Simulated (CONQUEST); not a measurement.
# Geometry relaxation of SiC

SiC (4 atoms in the cell), computed with Kohn-Sham DFT of a periodic cell, AM05, PseudoDojo NC PBEsol, no spin polarisation (CONQUEST 1.3).

The structure derives from an entry of the Crystallography Open Database. It belongs to a series of runs on one base structure; here: atoms moved at random by about 0.05 A.

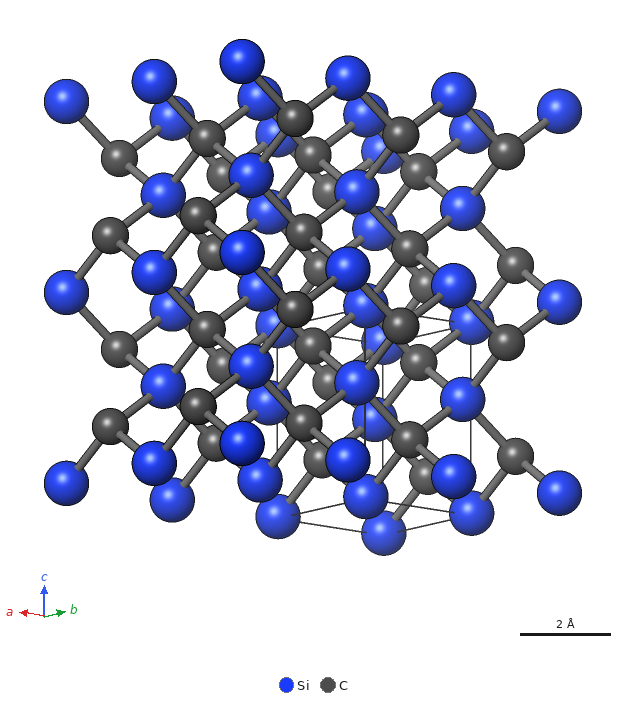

*The structure as given in the input (ball-and-stick view of the cell of the calculation, repeated 3 × 2 × 2, seen at an oblique angle).*

Input file:
```
IO.Title SiC
IO.Coordinates coords.dat
IO.FractionalAtomicCoords F
IO.Iprint 2
IO.Iprint_init 1
General.NumberOfSpecies 2
General.PseudopotentialType hamann
General.FunctionalType -120135
General.DifferentFunctional T
AtomMove.TypeOfRun sqnm
AtomMove.FullStress T
Grid.GridCutoff 80
DM.SolutionMethod diagon
Diag.MPMesh T
Diag.GammaCentred T
Diag.MPMeshX 5
Diag.MPMeshY 5
Diag.MPMeshZ 4
Diag.kT 0.01469973
minE.SCTolerance 1e-6
SC.MaxIters 100
IO.AtomChargeOutput T
AtomMove.NumSteps 30
AtomMove.WriteExtXYZ T
AtomMove.OutputFreq 1
AtomMove.WriteXSF F
AtomMove.MaxForceTol 1e-3
%block ChemicalSpeciesLabel
1 28.090 Si
2 12.010 C
%endblock
```

Hardware: 1 thread of Intel Xeon (Sapphire Rapids), 64 GiB of memory available, shared host.

Launched with:
```bash
Conquest
```

Output:
```
Simulation cell dimensions:     5.8233 a0 x     5.8233 a0 x     8.2354 a0

      Atomic coordinates (a0)
         Atom         X         Y         Z  Species
            1    2.8741    2.9272    4.2117        1
            2    5.7857    0.0155    0.0940        1
            3    2.8808    0.0247    6.2285        2
            4    5.7924    2.9364    2.1108        2

         Monkhorst-Pack mesh:   5 x   5 x   4 gamma-centred
        This calculation includes non-local pseudopotentials,
         with a maximum core radius of      7.03599865

    Job title: SiC
    Job to be run: SQNM atomic relaxation

    Ground state search:
      Support functions represented with PAO basis
      1:1 PAO to SF mapping
      Non-spin-polarised electrons
      Solving for the K matrix using diagonalisation
      Using Fermi-Dirac smearing

    Integration grid size:     24 x   24 x   36

    Integration grid spacing:  0.243 a0 x 0.243 a0 x 0.229 a0

    Number of species:  2
    --------------------------------------------------------
    |   #  mass (au)  Charge (e)  SF Rad (a0)  NSF  Label  |
    --------------------------------------------------------
    |   1     28.090       4.000        7.279    9  Si     |
    |   2     12.010       4.000        6.551    9  C      |
    --------------------------------------------------------
          SCF tolerance:                 0.00000100
          SCF iterations:               100

    LibXC version:  6. 2. 2
    Using the GGA functional Armiento & Mattsson 05
    Using the GGA functional Armiento & Mattsson 05

           radial cut-off to be used is taken to be max PAO cut-off radius for this species:    7.035999

           greatest ang. mom. for making density from PAOs:  2

           radial cut-off to be used is taken to be max PAO cut-off radius for this species:    6.247137

           greatest ang. mom. for making density from PAOs:  2
    Minimum blocs/proc is      324. Maximum blocs/proc is      324
    set_atom_dens: In set_atomic_density, electrons :      16.000000000000
 matrix_size & matrix_size_padH =           36          36

    Screened ion int: energy:     -12.688474918836 Ha

    sqnm: starting SQNM atomic relaxation
    sqnm: Tolerance:   0.0010 Ha/a0 Maximum steps:   30
      PulayMixSC: Starting Pulay mixing, A_up =  0.500 A_dn =  0.500
      PulayMixSC: Spin non-polarised calculation.
          Harris-Foulkes Energy            :       -20.497174313575876 Ha
          Free Energy (E-TS)               :       -20.497826673816562 Ha
      PulayMixSC: Pulay iteration     1 residual:              0.13993E-01
          Harris-Foulkes Energy            :       -20.394631842057343 Ha
          Free Energy (E-TS)               :       -20.398300865966831 Ha
      PulayMixSC: Pulay iteration     2 residual:              0.40675E-02
          Harris-Foulkes Energy            :       -20.392199624403705 Ha
          Free Energy (E-TS)               :       -20.395315049407895 Ha
      PulayMixSC: Pulay iteration     3 residual:              0.16787E-02
          Harris-Foulkes Energy            :       -20.391937299251872 Ha
          Free Energy (E-TS)               :       -20.395087794073273 Ha
      PulayMixSC: Pulay iteration     4 residual:              0.46129E-04
          Harris-Foulkes Energy            :       -20.391932303376635 Ha
          Free Energy (E-TS)               :       -20.395087552797676 Ha
      PulayMixSC: Pulay iteration     5 residual:              0.11214E-04
          Harris-Foulkes Energy            :       -20.391934000548666 Ha
          Free Energy (E-TS)               :       -20.395087313096173 Ha
      PulayMixSC: Pulay iteration     6 residual:              0.11936E-05
          Harris-Foulkes Energy            :       -20.391933797639126 Ha
          Free Energy (E-TS)               :       -20.395087285703276 Ha
      PulayMixSC: Pulay iteration     7 residual:              0.13573E-06
      PulayMixSC: Reached SCF tolerance of  0.13573E-06 after      7 iterations
      | Number of electrons      =        16.000005
      | GS Energy as E-(1/2)TS   =       -20.393510541671201 Ha
      | Free Energy as E-TS      =       -20.395087285703276 Ha
      |* Harris-Foulkes energy   =       -20.391933797639126 Ha
      |* DFT total energy        =       -20.391933797628401 Ha

      force: Forces on atoms (Ha/a0)
      force:  Atom   X              Y              Z
      force:     1   0.0013669032   0.0022379432  -0.0093097685
      force:     2   0.0013669032   0.0022379432  -0.0093097685
      force:     3  -0.0012233288  -0.0023127555   0.0092682946
      force:     4  -0.0012233288  -0.0023127555   0.0092682947

      force: Maximum force :        0.00930977(Ha/a0) on atom         1 in z direction
      force: Force Residual:        0.00965130 Ha/a0
      force: Total stress:         -6.92612566     0.01810683    -0.31201503 GPa
                             0.01810683   -11.58528384     0.52879847
                            -0.31201503     0.52879847    -8.30773504
      force: Average pressure:      8.93971485 GPa

      get_E_and_F: Change in energy during last step of electronic optimisation:  0.20291E-06

    GeomOpt - Iter:    0 MaxF:   0.00930977 Ha/a0 E:     -20.39193380 Ha dE:     0.00000000 Ha

      back_lm: Initial energy is       -20.391934 Ha
      PulayMixSC: Starting Pulay mixing, A_up =  0.500 A_dn =  0.500
      PulayMixSC: Spin non-polarised calculation.
          Harris-Foulkes Energy            :       -20.392235715763753 Ha
          Free Energy (E-TS)               :       -20.395377855929382 Ha
      PulayMixSC: Pulay iteration     1 residual:              0.37669E-04
          Harris-Foulkes Energy            :       -20.392236235995156 Ha
          Free Energy (E-TS)               :       -20.395377672215947 Ha
      PulayMixSC: Pulay iteration     2 residual:              0.17672E-04
          Harris-Foulkes Energy            :       -20.392235832216947 Ha
          Free Energy (E-TS)               :       -20.395377537790736 Ha
      PulayMixSC: Pulay iteration     3 residual:              0.19449E-05
          Harris-Foulkes Energy            :       -20.392235894010927 Ha
          Free Energy (E-TS)               :       -20.395377466073118 Ha
      PulayMixSC: Pulay iteration     4 residual:              0.39580E-06
      PulayMixSC: Reached SCF tolerance of  0.39580E-06 after      4 iterations
      | Number of electrons      =        16.000005
      | GS Energy as E-(1/2)TS   =       -20.393806680042022 Ha
      | Free Energy as E-TS      =       -20.395377466073118 Ha
      |* Harris-Foulkes energy   =       -20.392235894010927 Ha
      |* DFT total energy        =       -20.392235893903070 Ha
      get_E_and_F: Change in energy during last step of electronic optimisation: -0.61794E-07

      force: Forces on atoms (Ha/a0)
      force:  Atom   X              Y              Z
      force:     1   0.0008647447   0.0010840112  -0.0051958399
      force:     2   0.0008647447   0.0010840112  -0.0051958399
      force:     3  -0.0007081838  -0.0012030719   0.0051818039
      force:     4  -0.0007081838  -0.0012030718   0.0051818039

      force: Maximum force :        0.00519584(Ha/a0) on atom         1 in z direction
      force: Force Residual:        0.00537213 Ha/a0
      force: Total stress:         -7.90642814     0.02926081    -0.20634594 GPa
                             0.02926081   -10.49174420     0.25933575
                            -0.20634594     0.25933575    -8.31237547
      force: Average pressure:      8.90351593 GPa

      back_lm: Exit after    1 iterations with energy       -20.392236 Ha

      Simulation cell dimensions:     5.8233 a0 x     5.8233 a0 x     8.2354 a0

      Atomic coordinates (a0)
         Atom         X         Y         Z  Species
            1    2.8754    2.9294    4.2024        1
            2    5.7871    0.0178    0.0847        1
            3    2.8796    0.0224    6.2378        2
            4    5.7912    2.9340    2.1201        2
    sqnm: search direction has magnitude          0.00469453

    GeomOpt - Iter:    1 MaxF:   0.00519584 Ha/a0 E:     -20.39223589 Ha dE:    -0.00030210 Ha

    Force Residual:              0.00537213 Ha/a0
    Maximum force:               0.00519584 Ha/a0
    Force tolerance:             0.00100000 Ha/a0
    Energy change:              -0.00030210 Ha
      single_step: initial energy is       -20.392236 Ha
      PulayMixSC: Starting Pulay mixing, A_up =  0.500 A_dn =  0.500
      PulayMixSC: Spin non-polarised calculation.
          Harris-Foulkes Energy            :       -20.392320250350437 Ha
          Free Energy (E-TS)               :       -20.395458945889747 Ha
      PulayMixSC: Pulay iteration     1 residual:              0.18317E-04
          Harris-Foulkes Energy            :       -20.392321094457248 Ha
          Free Energy (E-TS)               :       -20.395459491579661 Ha
      PulayMixSC: Pulay iteration     2 residual:              0.86010E-05
          Harris-Foulkes Energy            :       -20.392320343849306 Ha
          Free Energy (E-TS)               :       -20.395458874991544 Ha
      PulayMixSC: Pulay iteration     3 residual:              0.92498E-06
      PulayMixSC: Reached SCF tolerance of  0.92498E-06 after      3 iterations
      | Number of electrons      =        16.000006
      | GS Energy as E-(1/2)TS   =       -20.393889609420427 Ha
      | Free Energy as E-TS      =       -20.395458874991544 Ha
      |* Harris-Foulkes energy   =       -20.392320343849306 Ha
      |* DFT total energy        =       -20.392320343413882 Ha
      get_E_and_F: Change in energy during last step of electronic optimisation:  0.75061E-06

      force: Forces on atoms (Ha/a0)
      force:  Atom   X              Y              Z
      force:     1   0.0005719168   0.0006104291  -0.0031884165
      force:     2   0.0005719168   0.0006104291  -0.0031884165
      force:     3  -0.0004159874  -0.0007641973   0.0032531793
      force:     4  -0.0004159874  -0.0007641973   0.0032531793

      force: Maximum force :        0.00325318(Ha/a0) on atom         4 in z direction
      force: Force Residual:        0.00333211 Ha/a0
      force: Total stress:         -8.38074246     0.04335748    -0.14119778 GPa
                             0.04335748    -9.96254144     0.15658002
                            -0.14119778     0.15658002    -8.31906048
      force: Average pressure:      8.88744813 GPa

      Simulation cell dimensions:     5.8233 a0 x     5.8233 a0 x     8.2354 a0

      Atomic coordinates (a0)
         Atom         X         Y         Z  Species
            1    2.8762    2.9303    4.1978        1
            2    5.7879    0.0187    0.0801        1
            3    2.8789    0.0213    6.2423        2
            4    5.7906    2.9330    2.1246        2
    sqnm: search direction has magnitude          0.00728869

    GeomOpt - Iter:    2 MaxF:   0.00325318 Ha/a0 E:     -20.39232034 Ha dE:    -0.00008445 Ha

    Force Residual:              0.00333211 Ha/a0
    Maximum force:               0.00325318 Ha/a0
    Force tolerance:             0.00100000 Ha/a0
    Energy change:              -0.00008445 Ha
      single_step: initial energy is       -20.392320 Ha
      PulayMixSC: Starting Pulay mixing, A_up =  0.500 A_dn =  0.500
      PulayMixSC: Spin non-polarised calculation.
          Harris-Foulkes Energy            :       -20.392370782740528 Ha
          Free Energy (E-TS)               :       -20.395507494320459 Ha
      PulayMixSC: Pulay iteration     1 residual:              0.28248E-04
          Harris-Foulkes Energy            :       -20.392370506631572 Ha
          Free Energy (E-TS)               :       -20.395507148908898 Ha
      PulayMixSC: Pulay iteration     2 residual:              0.13281E-04
          Harris-Foulkes Energy            :       -20.392370789212087 Ha
          Free Energy (E-TS)               :       -20.395507454487163 Ha
      PulayMixSC: Pulay iteration     3 residual:              0.13866E-05
          Harris-Foulkes Energy            :       -20.392370698065665 Ha
          Free Energy (E-TS)               :       -20.395507349276880 Ha
      PulayMixSC: Pulay iteration     4 residual:              0.16367E-06
      PulayMixSC: Reached SCF tolerance of  0.16367E-06 after      4 iterations
      | Number of electrons      =        16.000005
      | GS Energy as E-(1/2)TS   =       -20.393939023671273 Ha
      | Free Energy as E-TS      =       -20.395507349276880 Ha
      |* Harris-Foulkes energy   =       -20.392370698065665 Ha
      |* DFT total energy        =       -20.392370698052694 Ha
      get_E_and_F: Change in energy during last step of electronic optimisation:  0.91146E-07

      force: Forces on atoms (Ha/a0)
      force:  Atom   X              Y              Z
      force:     1  -0.0001623676   0.0005058900  -0.0000680453
      force:     2  -0.0001623676   0.0005058900  -0.0000680453
      force:     3   0.0003121026  -0.0005975251   0.0000972481
      force:     4   0.0003121026  -0.0005975251   0.0000972481

      force: Maximum force :        0.00059753(Ha/a0) on atom         4 in y direction
      force: Force Residual:        0.00061271 Ha/a0
      force: Total stress:         -9.16593644     0.03236267     0.04015402 GPa
                             0.03236267    -9.16416167     0.15070522
                             0.04015402     0.15070522    -8.26956208
      force: Average pressure:      8.86655339 GPa

      Simulation cell dimensions:     5.8233 a0 x     5.8233 a0 x     8.2354 a0

      Atomic coordinates (a0)
         Atom         X         Y         Z  Species
            1    2.8784    2.9301    4.1909        1
            2    5.7901    0.0184    0.0731        1
            3    2.8778    0.0206    6.2494        2
            4    5.7894    2.9322    2.1317        2
    sqnm: search direction has magnitude          0.00125942

    GeomOpt - Iter:    3 MaxF:   0.00059753 Ha/a0 E:     -20.39237070 Ha dE:    -0.00005035 Ha

    Force Residual:              0.00061271 Ha/a0
    Maximum force:               0.00059753 Ha/a0
    Force tolerance:             0.00100000 Ha/a0
    Energy change:              -0.00005035 Ha

    GeomOpt converged in    3 iterations
    sqnm: maximum force below threshold:      0.00060 Ha/a0

    BIBLIOGRAPHY: Please consider citing the following references in the conquest.bib file

    CONQUEST:         Bowler2002pt, Miyazaki2004, Nakata2020
    Basis:            Bowler2019
    DM:               Bowler:2006xr
    Pseudopotentials: Hamann2013, Bowler2019
    XC references from LibXC:
      R. Armiento and A. E. Mattsson.,  Phys. Rev. B 72, 085108 (2005)
      R. Armiento and A. E. Mattsson.,  Phys. Rev. B 72, 085108 (2005)

    Warnings written to file Conquest_warnings; please check
```

File coords.dat:
```
    5.8233258888     0.0000000000     0.0000000000
    0.0000000000     5.8233258888     0.0000000000
    0.0000000000     0.0000000000     8.2354264511
4
  2.8740646408   2.9271850195   4.2116753237 1 T T T
  5.7857275852   0.0155220752   0.0939620981 1 T T T
  2.8807789355   0.0246879901   6.2285147907 2 T T T
  5.7924418799   2.9363509345   2.1108015651 2 T T T
```

File coord_next.dat:
```
      5.82332588880000035      0.00000000000000000      0.00000000000000000
      0.00000000000000000      5.82332588880000035      0.00000000000000000
      0.00000000000000000      0.00000000000000000      8.23542645110000038
       4
      2.87842159242267082      2.93009732491682628      4.19085544104165297     1  T  T  T
      5.79008453682163893      0.01843438054507041      0.07314221548239776     1  T  T  T
      2.87775029746894617      0.02056741753285111      6.24943485281530453     2  T  T  T
      5.78941324186807194      2.93223036195409525      2.13172162727096692     2  T  T  T
```

Trajectory as extended XYZ (Å, eV, eV/Å), 4 frames, from step=0 to step=3:
```
4
Lattice="3.0816 0.0000 0.0000 0.0000 3.0816 0.0000 0.0000 0.0000 4.3580" Properties=species:S:1:pos:R:3:forces:R:3 step=0 energy=-554.89279
Si    1.5209    1.5490    2.2287    0.0703   0.1151  -0.4787
Si    3.0617    0.0082    0.0497    0.0703   0.1151  -0.4787
C     1.5244    0.0131    3.2960   -0.0629  -0.1189   0.4766
C     3.0652    1.5538    1.1170   -0.0629  -0.1189   0.4766
4
Lattice="3.0816 0.0000 0.0000 0.0000 3.0816 0.0000 0.0000 0.0000 4.3580" Properties=species:S:1:pos:R:3:forces:R:3 step=1 energy=-554.90101
Si    1.5216    1.5502    2.2238    0.0445   0.0557  -0.2672
Si    3.0624    0.0094    0.0448    0.0445   0.0557  -0.2672
C     1.5238    0.0118    3.3009   -0.0364  -0.0619   0.2665
C     3.0646    1.5526    1.1219   -0.0364  -0.0619   0.2665
4
Lattice="3.0816 0.0000 0.0000 0.0000 3.0816 0.0000 0.0000 0.0000 4.3580" Properties=species:S:1:pos:R:3:forces:R:3 step=2 energy=-554.90331
Si    1.5220    1.5507    2.2214    0.0294   0.0314  -0.1640
Si    3.0628    0.0099    0.0424    0.0294   0.0314  -0.1640
C     1.5235    0.0113    3.3033   -0.0214  -0.0393   0.1673
C     3.0643    1.5521    1.1243   -0.0214  -0.0393   0.1673
4
Lattice="3.0816 0.0000 0.0000 0.0000 3.0816 0.0000 0.0000 0.0000 4.3580" Properties=species:S:1:pos:R:3:forces:R:3 step=3 energy=-554.90468
Si    1.5232    1.5505    2.2177   -0.0083   0.0260  -0.0035
Si    3.0640    0.0098    0.0387   -0.0083   0.0260  -0.0035
C     1.5228    0.0109    3.3071    0.0160  -0.0307   0.0050
C     3.0636    1.5517    1.1281    0.0160  -0.0307   0.0050
```

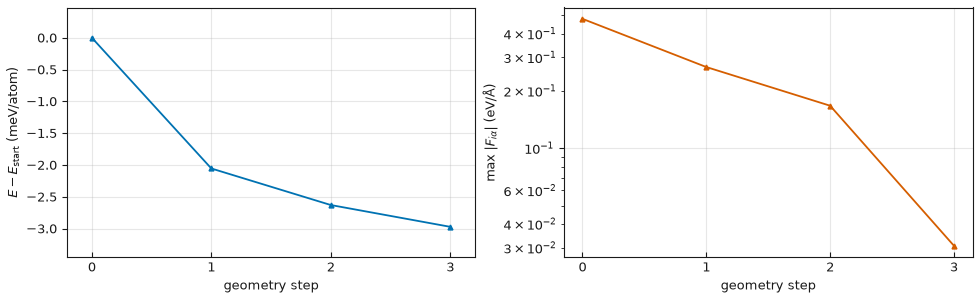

*Progress of the relaxation, step by step (steps are counted from 0).*

After 3 geometry steps the energy has fallen by 3.0 meV per atom. The largest force component goes from 0.48 to 0.031 eV/Å. The largest moves, 0.011 Å, are those of Si1, Si2, C3 and C4. Largest moves by element: Si 0.011 Å, C 0.011 Å. The lattice vectors keep their values. Distances before and after: Si1–C3 1.870 → 1.886 Å, Si1–C4 1.897 → 1.887 Å. The space group (tolerance 0.01 Å) goes from Cm (No. 8) to F-43m (No. 216). (Atoms are counted from 1 in the order of the input.)

Summary:

```json
{"quantity": "outcome", "value": "converged"}
{"quantity": "space group (tolerance 0.01 Å)", "value": "Cm (8) → F-43m (216)"}
{"quantity": "electrons treated", "value": "16"}
{"quantity": "free energy", "value": "−554.9900 eV"}
{"quantity": "Fermi energy", "value": "−6.298 eV"}
{"quantity": "gap on the k-point mesh", "value": "1.33 eV"}
{"quantity": "pressure", "value": "8.87 GPa"}
{"quantity": "final volume", "value": "41.38 Å³"}
{"quantity": "largest force (length of the vector) at the end", "value": "0.035 eV/Å"}
{"quantity": "final cell", "value": "a = 3.082 Å, b = 3.082 Å, c = 4.358 Å, α = 90.00°, β = 90.00°, γ = 90.00°"}
{"quantity": "wall time", "value": "36 s"}
{"quantity": "peak memory", "value": "0.2 GiB"}
```

Settings chosen away from the usual ones: atoms moved at random by about 0.05 A. The settings depart from the standard set-up of this series, which can bear on the numbers. Further notes kept with the run: read_and_write: Functional in input file differs to pseudopotential but proceeding: -120135 -116133. Points of doubt noted for this run: potential of other functional; small atomic basis.
